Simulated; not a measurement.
This input was run:

```yaml
crystal:
  lattice:
    - [0.0, 2.702, 2.702]
    - [2.702, 0.0, 2.702]
    - [2.702, 2.702, 0.0]
  atoms:
    - { symbol: Zn, position: [0.75, 0.75, 0.75] }
    - { symbol: S, position: [0.0, 0.0, 0.0] }
hamiltonian:
  xc: r2scan
  pseudopotentials: { kind: paw }
kpoints:
  mp_grid: { grid: [9, 9, 9] }
  band_path:
    path:
      - [[0.0, 0.0, 0.0], [0.5, 0.0, 0.5], [0.5, 0.25, 0.75], [0.375, 0.375, 0.75], [0.0, 0.0, 0.0], [0.5, 0.5, 0.5], [0.625, 0.25, 0.625], [0.5, 0.25, 0.75], [0.5, 0.5, 0.5], [0.375, 0.375, 0.75]]
      - [[0.625, 0.25, 0.625], [0.5, 0.0, 0.5]]
    npoints: 14
scf:
  occupations: { method: fermi_dirac, width: 0.05 }
  n_extra_bands: 6
output:
  forces: true
  stress: true
  eigenvalues: true
  fatbands: true
```

System: zincblende ZnS, space group F-43m, 2 atoms in the primitive cell.

Computed with an electronic-structure code: r2SCAN, built-in PAW, no spin polarisation, no spin-orbit coupling, 9×9×9 k mesh, 500 eV cutoff, Fermi-Dirac smearing of 0.05 eV.

What does the calculation give for the electronic structure? The path is Γ–X–W–K–Γ–L–U–W–L–K|U–X.

The material is gapped. The gap along this path is 2.67 eV and direct: both edges lie at Γ. Three bands meet at the valence-band top at Γ: it is triply degenerate (spin aside). The direct gaps are 6.36 eV at U, 6.36 eV at K and 4.70 eV at L.

The PAW data sets were made with another functional. LDA, GGA and most meta-GGA functionals understate gaps.

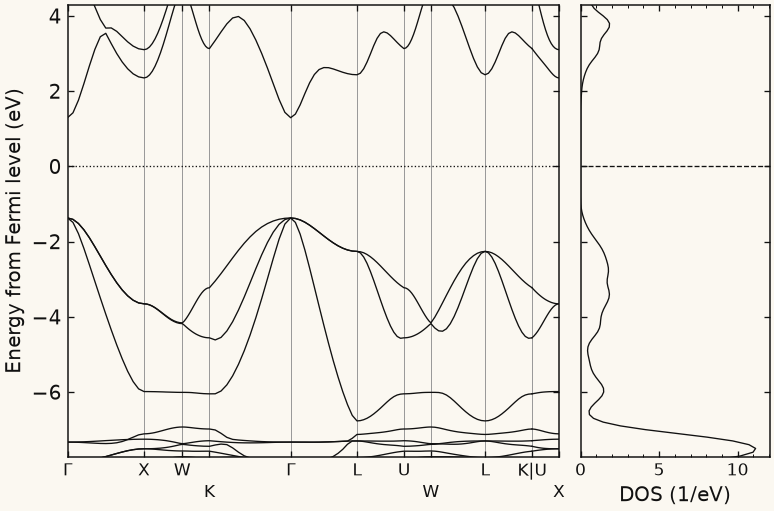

Band structure and density of states. Energies are counted from the Fermi level. The DOS curve is built from the levels of the k mesh with Gaussians 0.55 eV wide, which also blur the band edges; ripples of that width can come from the mesh.

Timing: the r2SCAN band structure behind this (2 atoms in its input) took 7.8 s on 2 threads of Intel Xeon at 2.7 GHz, with a peak memory of 0.46 GiB. The command was `dft run input.yaml --threads 2 --pin off --max-ram 5632MiB --backend cpu --events-out ev --progress --plain --runs-dir out`. The host was shared, so the time is rough. The program was a development build.
